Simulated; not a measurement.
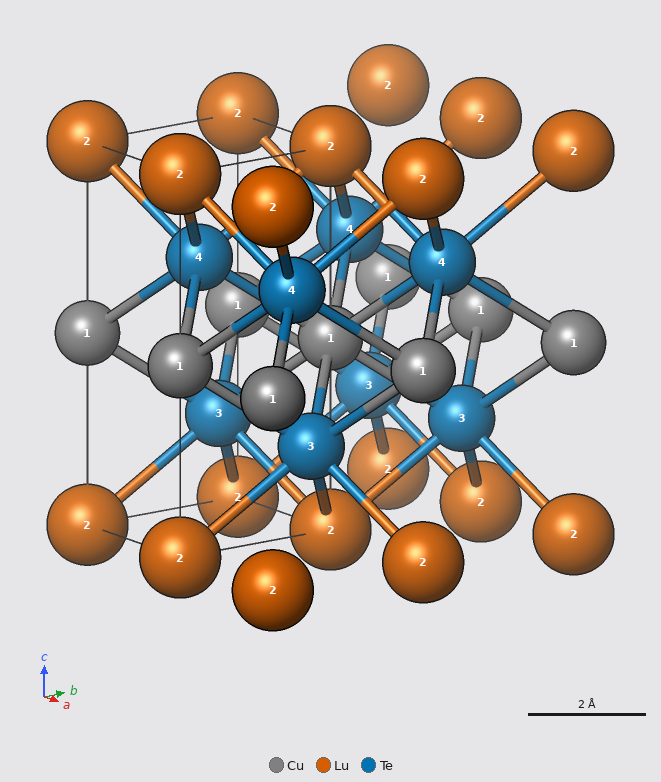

*The input geometry (ball-and-stick view of the cell of the calculation, repeated 2 × 2 × 1, seen slightly off an axis; atoms are numbered from 1 in the order of the input).*

Geometry relaxation, with input and output: LuCuTe$_{2}$ (part 1 of 2)

- system: LuCuTe$_{2}$ (P-3m1, 4 atoms in the cell)
- method: DFT r2SCAN, scalar-relativistic, plane waves, PAW, no spin polarisation

The structure derives from a Materials Project entry. It belongs to a series of runs on one base structure; here: volume 25.445 Å³/atom. Figures and captions count atoms from 1; the log counts them from 0 in places.

## Output
```
Engine: dft, aarch64-unknown-linux-gnu
Pseudopotentials: kind: paw
Pseudopotential: Cu, paw, valence charge 19, recommended cutoff 500 eV (meta_gga), Cu.paw
Pseudopotential: Lu, paw, valence charge 25, recommended cutoff 500 eV (meta_gga), Lu.paw
Pseudopotential: Te, paw, valence charge 16, recommended cutoff 500 eV (meta_gga), Te.paw
Functional definition: r2SCAN
  parameter k0 = 0.174
  parameter k1 = 0.065
  parameter a1 = 4.9479
  exchange = r2scan_x(k0 = k0, k1 = k1, a1 = a1)
  correlation = r2scan_c
Crystal: 4 atoms, lattice volume = 101.779 Å³
Basis set: ecut = 500 eV, 2599 PW (Γ), exchange–correlation on 128×128×200 points (64 copies of the dense FFT grid, shifted against one another)
Bands: 46, of which v1, the nominal top of the filled ones, is band 38 counted from 1 (37 counted from 0)
Symmetry: 12 space group operations
Space group: P-3m1 (ITA 164), of the structure as read, at distance tolerance 4.7e-5 Å
k-points: 24 of 144
Non-local potential: Cu, projectors of the file, l = 0: 3, l = 1: 2, l = 2: 3, l = 3: 1
Non-local potential: Lu, projectors of the file, l = 0: 3, l = 1: 2, l = 2: 2, l = 3: 3
Non-local potential: Te, projectors of the file, l = 0: 2, l = 1: 2, l = 2: 2, l = 3: 2
PAW form: soft (Blöchl's): semilocal exchange-correlation on the pseudo side does not see the compensation charge
PAW frozen core: Cu, regenerated for the run's functional (the file was generated under x = pbe(κ = 0.804, μ = 0.2195149727645171), c = pbe(β = 0.06672455060314922))
PAW frozen core: Lu, regenerated for the run's functional (the file was generated under x = pbe(κ = 0.804, μ = 0.2195149727645171), c = pbe(β = 0.06672455060314922))
PAW frozen core: Te, regenerated for the run's functional (the file was generated under x = pbe(κ = 0.804, μ = 0.2195149727645171), c = pbe(β = 0.06672455060314922))
PAW one-centre angular grid: Cu, 590 points (default); XC on 160 Gauss nodes
PAW one-centre angular grid: Lu, 974 points (default); XC on 160 Gauss nodes
PAW one-centre angular grid: Te, 590 points (default); XC on 160 Gauss nodes
Initial density: superposition of atomic densities (neutral atoms: chi_scale 0, normalization atom), corrected by the library's trained network
Initial wavefunctions: pseudopotential atomic-orbital guess
Functional: x = r2scan, c = r2scan; τ floored in thin density (d = 2e-4 eV/Å³)
SCF iter   1: F=—  HF=-35368.189017 eV  |F-HF|=—  |Δ(HF+E_count)|=         —  Δρ=2.27e-2  dr2=3.88e-1  dr2_τ=1.22e-2  ethr=1.77e-3  ⟨swp⟩=6.5  Hψ=4263  notcnv=0  defer=2
preconditioner: auto → Resta (q_TF=auto, 2.599 Å⁻¹)  ε∞=8.1  [insulator: Δε(μ)=0.723 eV  Ē_g=8.767 eV  σ=0.050 eV  W_gap=1.00  n_scr=34 (ndim 8)  ℏωp=23.3 eV  f_vac=0.023  D(μ)=0.00/eV (n_scr^D=0)  ε∞_Penn≈8.1]
SCF iter   2: F=—  HF=-35368.186540 eV  |F-HF|=—  |Δ(HF+E_count)|=   2.48e-3  Δρ=1.37e-2  dr2=1.07e-1  dr2_τ=4.77e-3  ethr=5.10e-4  ⟨swp⟩=2.9  Hψ=2412  notcnv=0  defer=53
SCF iter   3: F=—  HF=-35368.147116 eV  |F-HF|=—  |Δ(HF+E_count)|=   3.94e-2  Δρ=6.11e-3  dr2=3.87e-2  dr2_τ=3.74e-4  ethr=1.41e-4  ⟨swp⟩=2.0  Hψ=2102  notcnv=0  defer=53
SCF iter   4: F=—  HF=-35368.144607 eV  |F-HF|=—  |Δ(HF+E_count)|=   2.51e-3  Δρ=1.82e-3  dr2=2.36e-3  dr2_τ=3.07e-4  ethr=5.09e-5  ⟨swp⟩=2.2  Hψ=1865  notcnv=0  defer=53
SCF iter   5: F=—  HF=-35368.143337 eV  |F-HF|=—  |Δ(HF+E_count)|=   1.27e-3  Δρ=1.23e-3  dr2=1.18e-3  dr2_τ=2.72e-5  ethr=3.11e-6  ⟨swp⟩=2.0  Hψ=1918  notcnv=0  defer=53
SCF iter   6: F=—  HF=-35368.143761 eV  |F-HF|=—  |Δ(HF+E_count)|=   4.24e-4  Δρ=7.98e-4  dr2=7.23e-4  dr2_τ=6.71e-6  ethr=1.56e-6  ⟨swp⟩=2.0  Hψ=1963  notcnv=0  defer=53
SCF iter   7: F=—  HF=-35368.143703 eV  |F-HF|=—  |Δ(HF+E_count)|=   5.80e-5  Δρ=3.81e-4  dr2=1.42e-4  dr2_τ=9.81e-7  ethr=9.51e-7  ⟨swp⟩=2.8  Hψ=1857  notcnv=0  defer=53
SCF iter   8: F=—  HF=-35368.143691 eV  |F-HF|=—  |Δ(HF+E_count)|=   1.18e-5  Δρ=8.19e-5  dr2=6.71e-6  dr2_τ=3.71e-8  ethr=1.87e-7  ⟨swp⟩=2.0  Hψ=1475  notcnv=0  defer=53
SCF iter   9: F=—  HF=-35368.143678 eV  |F-HF|=—  |Δ(HF+E_count)|=   1.25e-5  Δρ=7.78e-6  dr2=8.75e-8  dr2_τ=2.24e-9  ethr=1.32e-10  ⟨swp⟩=10.8  Hψ=6698  notcnv=0
SCF iter  10: F=-35368.143678 eV  HF=-35368.143678 eV  |F-HF|=1.54e-9  |Δ(HF+E_count)|=   3.06e-8  Δρ=2.19e-6  dr2=8.46e-9  dr2_τ=2.22e-10  ethr=1.15e-10  ⟨swp⟩=3.0  Hψ=4642  notcnv=0
SCF 1 converged in 10 iterations: F = -35368.143678 eV  dr2 = 8.46e-9
  greatest PAW one-centre occupation: 1.000 electrons in one spin orbital (limit 2), on the Cu atom at site 0 (counted from 0), in its partial waves of l = 0
relax step   1: F+E_penalty+E_count = -35368.14367839 eV  Δ(F+E_penalty+E_count) = +0.000e0 eV  max|allowed force component| = 1.628e-2 eV/Å  Δτ_max = 0.0000 Å  P = -0.423 GPa  Ω = 101.779 Å³  fix = [volume]  reactions: volume -0.423 GPa  (10 SCF iters, dr2 threshold 1.00e-7 eV, accepted)
Initial density: handed on by an earlier stage of this run
Initial wavefunctions: those handed on with the density
iter 1 solved again at ethr=7.35e-8 eV; its pass at ethr=3.10e-3 eV (dr2=5.58e-5 eV) is discarded
SCF iter   1: F=—  HF=-35368.143354 eV  |F-HF|=—  |Δ(HF+E_count)|=         —  Δρ=2.62e-4  dr2=5.95e-5  dr2_τ=4.68e-4  ethr=7.35e-8  ⟨swp⟩=2.9  Hψ=4874  notcnv=0
preconditioner: auto → Resta (q_TF=auto, 2.599 Å⁻¹)  ε∞=8.5  [insulator: Δε(μ)=0.577 eV  Ē_g=8.490 eV  σ=0.050 eV  W_gap=1.00  n_scr=34 (ndim 8)  ℏωp=23.3 eV  f_vac=0.028  D(μ)=0.00/eV (n_scr^D=0)  ε∞_Penn≈8.5]
SCF iter   2: F=—  HF=-35368.143609 eV  |F-HF|=—  |Δ(HF+E_count)|=   2.55e-4  Δρ=1.50e-4  dr2=2.06e-5  dr2_τ=2.94e-7  ethr=7.35e-8  ⟨swp⟩=2.0  Hψ=1967  notcnv=0
SCF iter   3: F=—  HF=-35368.143606 eV  |F-HF|=—  |Δ(HF+E_count)|=   2.72e-6  Δρ=1.55e-4  dr2=1.57e-5  dr2_τ=1.31e-7  ethr=2.70e-8  ⟨swp⟩=2.0  Hψ=2013  notcnv=0
SCF iter   4: F=—  HF=-35368.143603 eV  |F-HF|=—  |Δ(HF+E_count)|=   2.93e-6  Δρ=2.99e-5  dr2=1.12e-6  dr2_τ=1.46e-8  ethr=2.07e-8  ⟨swp⟩=2.0  Hψ=1991  notcnv=0
SCF iter   5: F=—  HF=-35368.143603 eV  |F-HF|=—  |Δ(HF+E_count)|=   1.46e-7  Δρ=1.13e-5  dr2=1.77e-7  dr2_τ=7.48e-9  ethr=1.48e-9  ⟨swp⟩=2.0  Hψ=1896  notcnv=0
SCF iter   6: F=—  HF=-35368.143603 eV  |F-HF|=—  |Δ(HF+E_count)|=   4.05e-8  Δρ=3.17e-6  dr2=1.67e-8  dr2_τ=2.18e-10  ethr=2.33e-10  ⟨swp⟩=2.0  Hψ=1835  notcnv=0
SCF iter   7: F=-35368.143603 eV  HF=-35368.143603 eV  |F-HF|=9.05e-9  |Δ(HF+E_count)|=   8.27e-9  Δρ=3.17e-6  dr2=8.25e-9  dr2_τ=1.01e-10  ethr=2.18e-11  ⟨swp⟩=5.1  Hψ=4299  notcnv=0
SCF 2 converged in 7 iterations: F = -35368.143603 eV  dr2 = 8.25e-9
relax step   2: F+E_penalty+E_count = -35368.14360342 eV  Δ(F+E_penalty+E_count) = +7.497e-5 eV  max|allowed force component| = 3.132e-2 eV/Å  Δτ_max = 0.0052 Å  P = -0.481 GPa  Ω = 101.779 Å³  energy of the carried Pulay correction = +9.801e-17 eV  fix = [volume]  (7 SCF iters, dr2 threshold 1.66e-8 eV, rejected (line search))
iter 1 solved again at ethr=3.23e-8 eV; its pass at ethr=3.10e-3 eV (dr2=2.45e-5 eV) is discarded
SCF iter   1: F=—  HF=-35368.143606 eV  |F-HF|=—  |Δ(HF+E_count)|=         —  Δρ=1.75e-4  dr2=2.58e-5  dr2_τ=2.04e-4  ethr=3.23e-8  ⟨swp⟩=2.8  Hψ=4301  notcnv=0
preconditioner: auto → Resta (q_TF=auto, 2.599 Å⁻¹)  ε∞=8.5  [insulator: Δε(μ)=0.578 eV  Ē_g=8.491 eV  σ=0.050 eV  W_gap=1.00  n_scr=34 (ndim 8)  ℏωp=23.3 eV  f_vac=0.028  D(μ)=0.00/eV (n_scr^D=0)  ε∞_Penn≈8.5]
SCF iter   2: F=—  HF=-35368.143720 eV  |F-HF|=—  |Δ(HF+E_count)|=   1.13e-4  Δρ=1.00e-4  dr2=9.10e-6  dr2_τ=1.31e-7  ethr=3.23e-8  ⟨swp⟩=2.0  Hψ=1907  notcnv=0
SCF iter   3: F=—  HF=-35368.143717 eV  |F-HF|=—  |Δ(HF+E_count)|=   2.87e-6  Δρ=9.87e-5  dr2=6.42e-6  dr2_τ=5.38e-8  ethr=1.20e-8  ⟨swp⟩=2.0  Hψ=2013  notcnv=0
SCF iter   4: F=—  HF=-35368.143712 eV  |F-HF|=—  |Δ(HF+E_count)|=   4.53e-6  Δρ=1.90e-5  dr2=4.60e-7  dr2_τ=5.62e-9  ethr=8.44e-9  ⟨swp⟩=2.0  Hψ=1978  notcnv=0
SCF iter   5: F=—  HF=-35368.143712 eV  |F-HF|=—  |Δ(HF+E_count)|=   6.27e-8  Δρ=8.58e-6  dr2=7.65e-8  dr2_τ=4.60e-9  ethr=6.05e-10  ⟨swp⟩=2.0  Hψ=1896  notcnv=0
SCF iter   6: F=—  HF=-35368.143712 eV  |F-HF|=—  |Δ(HF+E_count)|=   6.31e-9  Δρ=3.35e-6  dr2=1.50e-8  dr2_τ=1.34e-9  ethr=1.01e-10  ⟨swp⟩=2.0  Hψ=1841  notcnv=0
SCF iter   7: F=—  HF=-35368.143712 eV  |F-HF|=—  |Δ(HF+E_count)|=   2.43e-9  Δρ=1.80e-6  dr2=4.88e-9  dr2_τ=7.26e-11  ethr=1.97e-11  ⟨swp⟩=2.0  Hψ=1920  notcnv=0
SCF iter   8: F=—  HF=-35368.143712 eV  |F-HF|=—  |Δ(HF+E_count)|=   1.46e-9  Δρ=1.32e-6  dr2=1.40e-9  dr2_τ=1.51e-11  ethr=6.43e-12  ⟨swp⟩=2.0  Hψ=1674  notcnv=0
SCF iter   9: F=-35368.143712 eV  HF=-35368.143712 eV  |F-HF|=2.18e-11  |Δ(HF+E_count)|=  2.55e-10  Δρ=1.73e-7  dr2=4.48e-11  dr2_τ=5.75e-13  ethr=1.00e-12  ⟨swp⟩=3.9  Hψ=5050  notcnv=0
SCF 3 converged in 9 iterations: F = -35368.143712 eV  dr2 = 4.48e-11
relax step   3: F+E_penalty+E_count = -35368.14371230 eV  Δ(F+E_penalty+E_count) = -3.391e-5 eV  max|allowed force component| = 6.496e-5 eV/Å  Δτ_max = 0.0018 Å  P = -0.444 GPa  Ω = 101.779 Å³  energy of the carried Pulay correction = +7.128e-17 eV  fix = [volume]  reactions: volume -0.444 GPa  (9 SCF iters, accepted)
Initial wavefunctions: pseudopotential atomic-orbital guess (no wavefunctions were taken with the density)
iter 1 solved again at ethr=1.53e-7 eV; its pass at ethr=3.10e-3 eV (dr2=1.17e-4 eV) is discarded
SCF iter   1: F=—  HF=-35368.143712 eV  |F-HF|=—  |Δ(HF+E_count)|=         —  Δρ=1.64e-5  dr2=5.32e-9  dr2_τ=4.03e-10  ethr=1.53e-7  ⟨swp⟩=3.7  Hψ=7469  notcnv=0
eigensolver tolerance schedule: the retry pair's looser diagonalisation over-reported the residual by 21930.41 of it (diagonalisation noise at an unbounded share of the residual, at the tolerance the schedule requests for it); recorded, not acted on — ethr = c·dr2/N_el stays at c = 1.0e-1
preconditioner: auto → Resta (q_TF=auto, 2.599 Å⁻¹)  ε∞=8.5  [insulator: Δε(μ)=0.579 eV  Ē_g=8.490 eV  σ=0.050 eV  W_gap=1.00  n_scr=34 (ndim 8)  ℏωp=23.3 eV  f_vac=0.028  D(μ)=0.00/eV (n_scr^D=0)  ε∞_Penn≈8.5]
SCF iter   2: F=—  HF=-35368.143715 eV  |F-HF|=—  |Δ(HF+E_count)|=   2.53e-6  Δρ=8.30e-6  dr2=1.43e-9  dr2_τ=2.18e-8  ethr=7.00e-12  ⟨swp⟩=4.0  Hψ=3322  notcnv=0
SCF iter   3: F=—  HF=-35368.143715 eV  |F-HF|=—  |Δ(HF+E_count)|=   5.40e-7  Δρ=2.75e-6  dr2=1.13e-9  dr2_τ=1.93e-9  ethr=1.88e-12  ⟨swp⟩=2.0  Hψ=2016  notcnv=0
SCF iter   4: F=-35368.143715 eV  HF=-35368.143715 eV  |F-HF|=3.46e-9  |Δ(HF+E_count)|=   4.93e-8  Δρ=7.25e-7  dr2=9.39e-11  dr2_τ=1.35e-10  ethr=1.00e-12  ⟨swp⟩=4.7  Hψ=5943  notcnv=0
SCF 4 converged in 4 iterations: F = -35368.143715 eV  dr2 = 9.39e-11
relax step   4: F+E_penalty+E_count = -35368.14371517 eV  Δ(F+E_penalty+E_count) = -2.876e-6 eV  max|allowed force component| = 6.640e-5 eV/Å  Δτ_max = 0.0000 Å  P = -0.444 GPa  Ω = 101.779 Å³  fix = [volume]  reactions: volume -0.444 GPa  stress off target by 2.50e-4 GPa on what of the cell is left free  SCF on the basis re-selected at this cell (its energy is not comparable with the rows above)  (4 SCF iters)
```

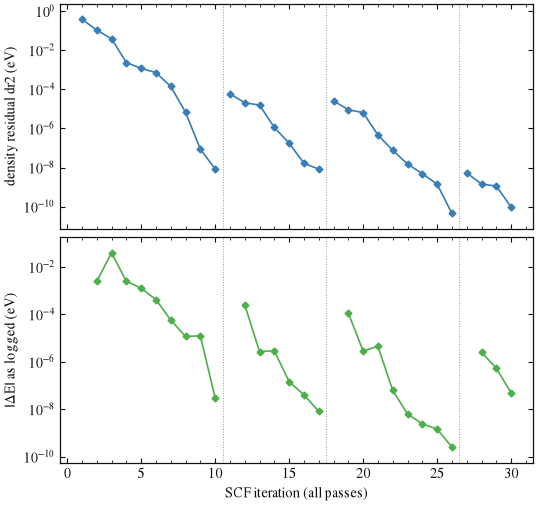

*Convergence of the self-consistent field: density residual dr2 and size of the energy change against the SCF iteration. The dotted lines part the SCF passes of the relaxation: geometry steps, rejected trials and re-solves on a re-selected basis.*

The passes take 10, 7, 9 and 4 iterations.

The r2SCAN fixed-volume relaxation behind this (4 atoms in its input) took 21 s (wall time) on 4 threads of Arm Neoverse V1, with a peak memory of 0.75 GiB. The command was `dft run input.yaml --threads 4 --pin off --max-ram 6144MiB --backend cpu --events-out ev --progress --plain --runs-dir out`. The host was shared, so the time is rough. The program was a development build.
